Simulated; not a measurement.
Field-gradient calculation, with input and output: Si3N4 (part 1 of 2)

System: Si3N4 (P6₃/m, 14 atoms in the cell).
Method: DFT, PBE, plane waves, PAW, no spin polarisation.

The structure derives from an entry of the Crystallography Open Database. Figures and captions count atoms from 1; the log counts them from 0 in places.

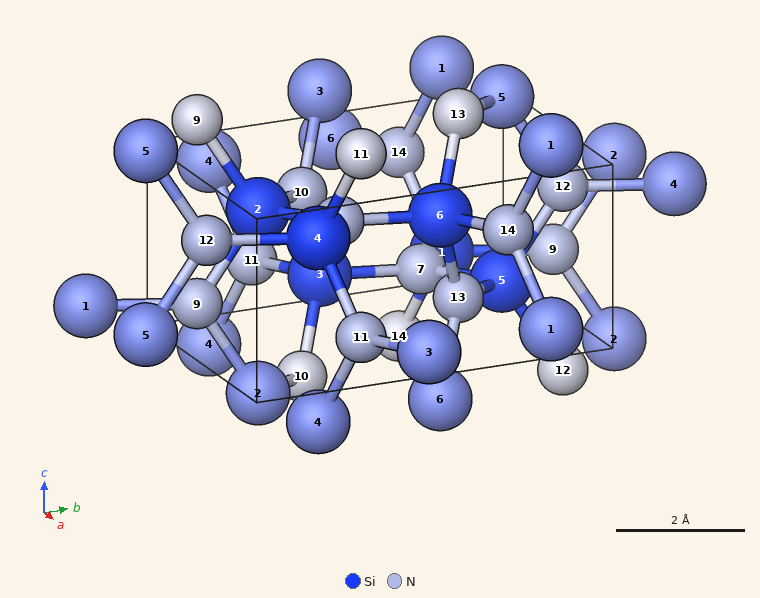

**Figure 1.** The structure as given in the input (ball-and-stick view of the cell of the calculation, seen slightly off an axis; neighbours outside the cell are drawn fainter; atoms are numbered from 1 in the order of the input).

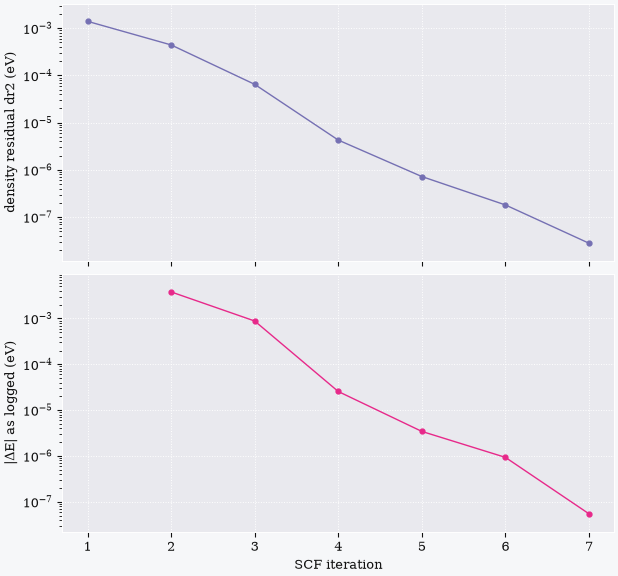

**Figure 2.** Convergence of the self-consistent field: density residual dr2 and size of the energy change against the SCF iteration. The residual falls at every step.

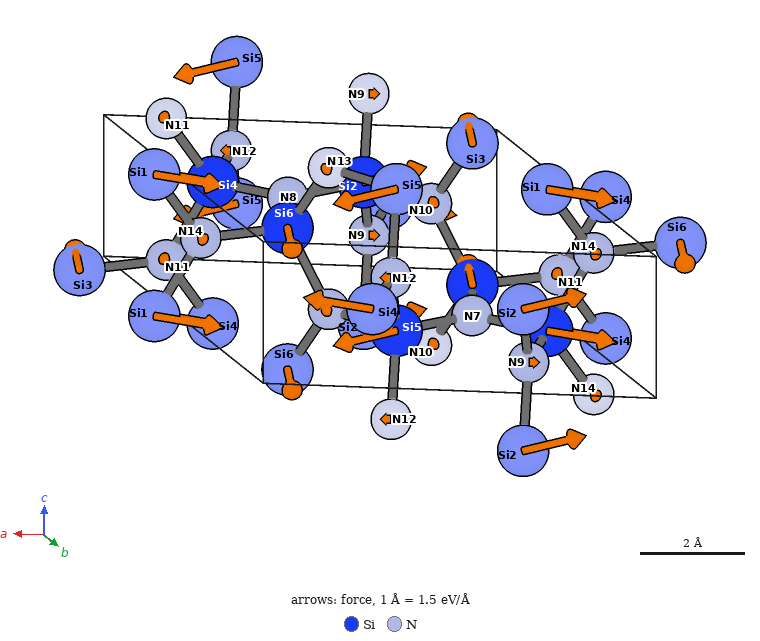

**Figure 3.** Forces on the atoms as orange arrows (ball-and-stick view of the cell of the calculation, seen at an oblique angle; neighbours outside the cell are drawn fainter; atoms are numbered from 1 in the order of the input). The largest act on all 6 Si atoms (2.25 eV/Å). The geometry is not a stationary point of this energy.

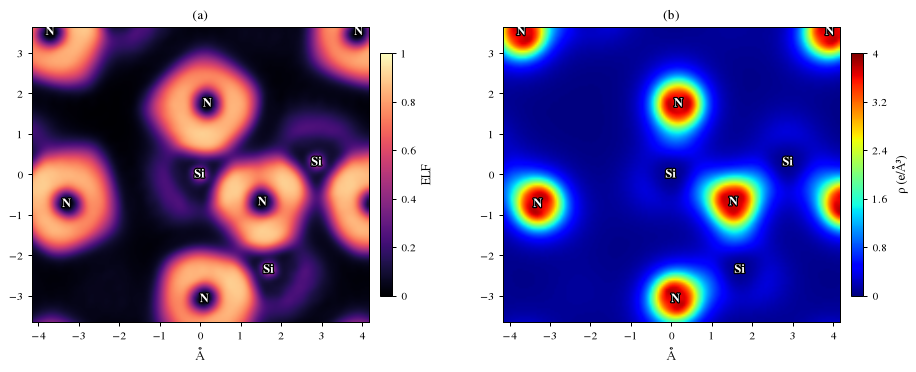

**Figure 4.** (a) ELF; (b) valence pseudo-density on the (001) plane of the conventional cell. The section cuts through Si and N sites. Away from the nuclei the density in this plane falls to 0.005 e/Å³ at its lowest. The fields are those of the smooth PAW valence density.

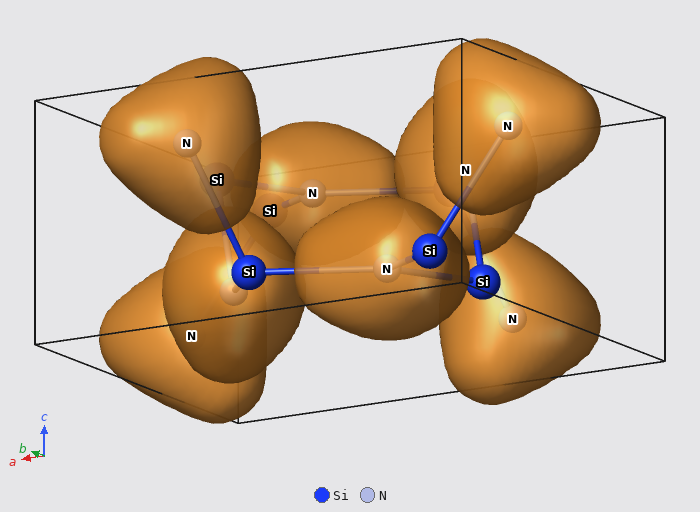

**Figure 5.** Isosurface of the valence electron density at 0.6 e/Å³ (orange), seen at an oblique angle. Sticks mark near contacts. The outline is the cell set on symmetry axes. At this value the density breaks into separate islands; it holds about 60 % of the electrons treated as valence. On the grid the lowest density along these lines, outside the cores, is 1 e/Å³ (Si–N, 1.68 Å) and 0.8 e/Å³ (Si–N, 1.76 Å).

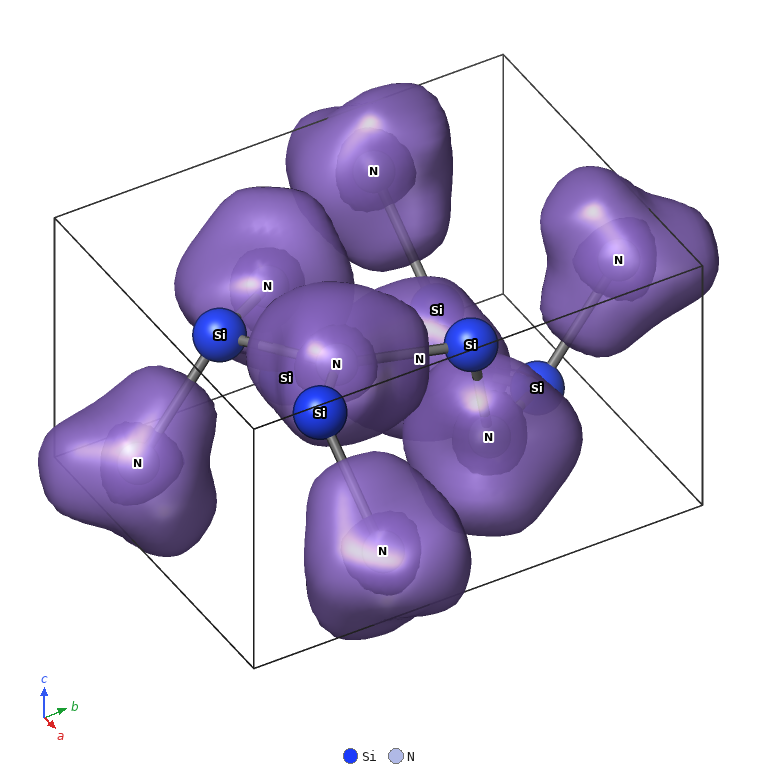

**Figure 6.** Isosurface of the electron localisation function at 0.7 (purple), seen slightly off an axis. Core shells and regions of very low density are left out. Sticks mark near contacts. The outline is the cell set on symmetry axes.

These pictures come from the run below.

## Input file
```yaml
crystal:
  lattice:
    - [7.6272, 0.0, 0.0]
    - [-3.8136, 6.6053489597, 0.0]
    - [0.0, 0.0, 2.9182]
  atoms:
    - { symbol: Si, position: [0.1842, 0.7704, 0.25] }
    - { symbol: Si, position: [0.4138, 0.1842, 0.75] }
    - { symbol: Si, position: [0.2296, 0.4138, 0.25] }
    - { symbol: Si, position: [0.8158, 0.2296, 0.75] }
    - { symbol: Si, position: [0.5862, 0.8158, 0.25] }
    - { symbol: Si, position: [0.7704, 0.5862, 0.75] }
    - { symbol: "N", position: [0.3333333333, 0.6666666667, 0.25] }
    - { symbol: "N", position: [0.6666666667, 0.3333333333, 0.75] }
    - { symbol: "N", position: [0.3399, 0.0357, 0.25] }
    - { symbol: "N", position: [0.3042, 0.3399, 0.75] }
    - { symbol: "N", position: [0.9643, 0.3042, 0.25] }
    - { symbol: "N", position: [0.6601, 0.9643, 0.75] }
    - { symbol: "N", position: [0.6958, 0.6601, 0.25] }
    - { symbol: "N", position: [0.0357, 0.6958, 0.75] }
kpoints:
  mp_grid: { grid: [4, 4, 9] }
scf:
  occupations: { method: fermi_dirac, width: 0.02 }
  eigensolver: { kind: davidson }
hamiltonian:
  xc: pbe
  pseudopotentials: { kind: paw }
output:
  forces: true
  stress: true
  populations: true
  efg:
    quadrupole_moments_barn: { "N": 0.02044 }
    contact_densities: true
  write_density: true
  write_potential: true
  elf: true
  volumetric_format: npy
```

Run as:
```bash
dft run input.yaml --threads 1 --pin off --max-ram 2560MiB --backend cpu --events-out ev --progress --plain --runs-dir out
```

## What the program printed
```
Engine: dft, x86_64-unknown-linux-gnu
Pseudopotentials: kind: paw
Pseudopotential: Si, paw, valence charge 4, recommended cutoff 420 eV (normal), Si.paw
Pseudopotential: N, paw, valence charge 5, recommended cutoff 420 eV (normal), N.paw
Functional definition: PBE
  parameter kappa = 0.804
  parameter beta = 0.06672455060314922
  exchange = pbe_x(kappa = kappa, mu = beta*pi^2/3)
  correlation = pbe_c(beta = beta)
Crystal: 14 atoms, lattice volume = 147.020 Å³
Basis set: ecut = 420 eV, 2859 PW (Γ), exchange–correlation on 108×108×40 points (8 copies of the dense FFT grid, shifted against one another)
Bands: 46, of which v1, the nominal top of the filled ones, is band 32 counted from 1 (31 counted from 0)
Symmetry: 12 space group operations
Space group: P63/m (ITA 176), of the structure as read, at distance tolerance 5.3e-5 Å
k-points: 20 of 144
Non-local potential: Si, projectors of the file, l = 0: 2, l = 1: 2, l = 2: 2
Non-local potential: N, projectors of the file, l = 0: 2, l = 1: 2, l = 2: 1
PAW form: soft (Blöchl's): semilocal exchange-correlation on the pseudo side does not see the compensation charge
PAW one-centre angular grid: Si, 110 points (default); XC on 64 Gauss nodes
PAW one-centre angular grid: N, 110 points (default); XC on 64 Gauss nodes
Initial density: superposition of atomic densities (neutral atoms: chi_scale 0, normalization atom), corrected by the library's trained network
Initial wavefunctions: pseudopotential atomic-orbital guess
Functional: x = pbe(κ = 0.804, μ = 0.2195149727645171), c = pbe(β = 0.06672455060314922)
SCF iter   1: F=—  HF=-6901.341270 eV  |F-HF|=—  |Δ(HF+E_count)|=         —  Δρ=1.68e-3  dr2=1.40e-3  ethr=1.77e-3  ⟨swp⟩=12.6  Hψ=5077  notcnv=0
preconditioner: auto → Resta (q_TF=auto, 2.375 Å⁻¹)  ε∞=3.9  [insulator: Δε(μ)=4.323 eV  Ē_g=14.300 eV  σ=0.020 eV  W_gap=1.00  n_scr=32 (ndim 8)  ℏωp=24.5 eV  f_vac=0.040  D(μ)=0.00/eV (n_scr^D=0)  ε∞_Penn≈3.9]
SCF iter   2: F=—  HF=-6901.345069 eV  |F-HF|=—  |Δ(HF+E_count)|=   3.80e-3  Δρ=9.11e-4  dr2=4.43e-4  ethr=2.19e-6  ⟨swp⟩=7.4  Hψ=3275  notcnv=0  defer=12
SCF iter   3: F=—  HF=-6901.345950 eV  |F-HF|=—  |Δ(HF+E_count)|=   8.81e-4  Δρ=2.51e-4  dr2=6.48e-5  ethr=6.92e-7  ⟨swp⟩=3.1  Hψ=2159  notcnv=0  defer=3
iter 4 solved again at ethr=7.52e-9 eV; its pass at ethr=1.01e-7 eV (dr2=4.82e-6 eV) is discarded
SCF iter   4: F=—  HF=-6901.345925 eV  |F-HF|=—  |Δ(HF+E_count)|=   2.55e-5  Δρ=6.44e-5  dr2=4.28e-6  ethr=7.52e-9  ⟨swp⟩=3.0  Hψ=3564  notcnv=0
eigensolver tolerance schedule: the retry pair's looser diagonalisation over-reported the residual by 0.13 of it (diagonalisation noise at 0.14 of the residual, at the tolerance the schedule requests for it); recorded, not acted on — ethr = c·dr2/N_el stays at c = 1.0e-1
SCF iter   5: F=—  HF=-6901.345928 eV  |F-HF|=—  |Δ(HF+E_count)|=   3.43e-6  Δρ=2.00e-5  dr2=7.23e-7  ethr=6.68e-9  ⟨swp⟩=3.0  Hψ=1678  notcnv=0
SCF iter   6: F=—  HF=-6901.345929 eV  |F-HF|=—  |Δ(HF+E_count)|=   9.31e-7  Δρ=1.18e-5  dr2=1.81e-7  ethr=1.13e-9  ⟨swp⟩=3.0  Hψ=2089  notcnv=0
SCF iter   7: F=-6901.345929 eV  HF=-6901.345929 eV  |F-HF|=2.43e-8  |Δ(HF+E_count)|=   5.46e-8  Δρ=4.41e-6  dr2=2.80e-8  ethr=2.84e-10  ⟨swp⟩=3.0  Hψ=1829  notcnv=0
SCF 1 converged in 7 iterations: F = -6901.345929 eV  dr2 = 2.80e-8
  Residual-converged pass: ⟨swp⟩=6.3  Hψ=4029  notcnv=0  max |occ|·‖R‖ = 9.7e-9 eV (tolerance 1.0e-8 eV)  dr2=2.82e-8  dr2_onsite=2.02e-9  max |Δocc| = 0.0e0
  greatest PAW one-centre occupation: 0.801 electrons in one spin orbital (limit 2), on the N atom at site 7 (counted from 0), in its partial waves of l = 0
SCF converged after 7 iterations
Free energy (F): -6901.345929 eV
Harris-Foulkes:  -6901.345929 eV  (|F-HF|=2.43e-8)
Internal energy: -6901.345929 eV  (E = F + TS)
E sigma→0 (E₀):  -6901.345929 eV
Fermi energy:    10.399072 eV
--- Per-component energies (eV) ---
  E_band       = 55.980396
  E_kinetic    = 1352.648093
  E_local      = -2228.484636  (includes V_loc(G=0)·N_el)
  E_nonlocal   = 509.995726
  E_hartree    = 754.241858
  E_xc         = -827.249662
  E_vxc        = -912.423108  (∫ρ·V_xc dr)
  E_paw        = -4100.610444  (= ΣΔE_a)
  E_vpaw       = -174.240760  (= ΣTr[D̂ρ^β])
  E_aug_tail   = 0.000835  (compensation charges beyond the density's cutoff)
  E_ewald      = -2361.887700
  E_smearing   = -0.000000  (= −TS)
  E_closure    = 0.000000  (closes the sum)
  Σ components = -6901.345929   (vs F -6901.345929, Δ=0.00e0)
```

A run of the calculation behind this (14 atoms in its input) took 16 s of wall time on one thread of Arm Neoverse V1. The host was shared with other jobs. The program was a development build.
